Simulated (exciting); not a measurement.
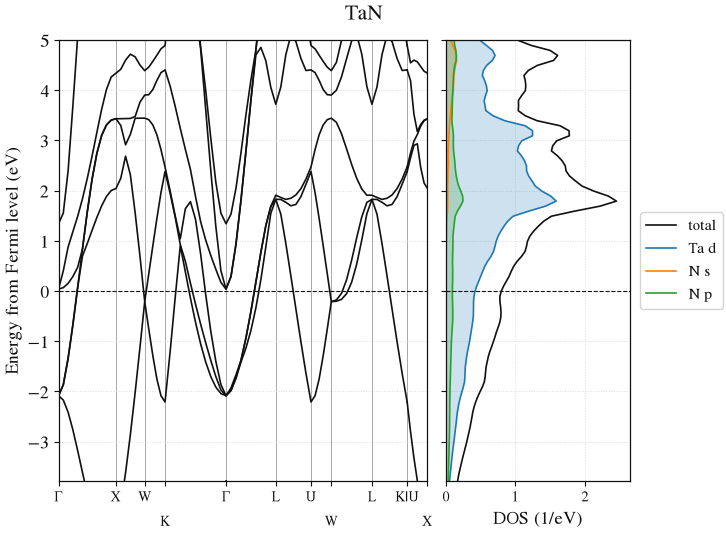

Band structure and density of states. Energies are counted from the Fermi level. The partial curves are projected inside the muffin-tin spheres; the rest of the total lies in parts that aren't drawn and between the spheres.

> Which Bravais lattice do the labels of the path belong to?

A face-centred cubic lattice: the path Γ–X–W–K–Γ–L–U–W–L–K|U–X runs through the special points of its Brillouin zone.

The material is rocksalt TaN, space group Fm-3m (No. 225), 2 atoms in the primitive cell; cubic a = 4.423 Å.

Level of theory: PBE, all-electron LAPW+lo, shipped species files, valence relativity iora*, no spin polarisation, no spin-orbit coupling, 10×10×10 k mesh, Fermi-Dirac smearing of 0.05 eV; code exciting.

> Is there a gap at the Fermi level?

A metal: 3 bands cross the Fermi level along this path.

> On which lines of the path do bands cross the Fermi level?

Bands cross the Fermi level on Γ–X, X–W, W–K, K–Γ, Γ–L, L–U, U–W, W–L and L–K, and not on U–X.

Spin-orbit coupling is left out, which matters for Ta. The usual form of TaN is the ε phase (P-62m). Bands are joined in order of energy, so crossings between the computed points show as kinks or gaps.

Run time: the PBE band structure behind this (2 atoms in its input) needed 3.3 min on one thread of Arm Neoverse V1. Launch command: `OMP_NUM_THREADS=1 exciting_smp`. The host was shared, so the time is rough.
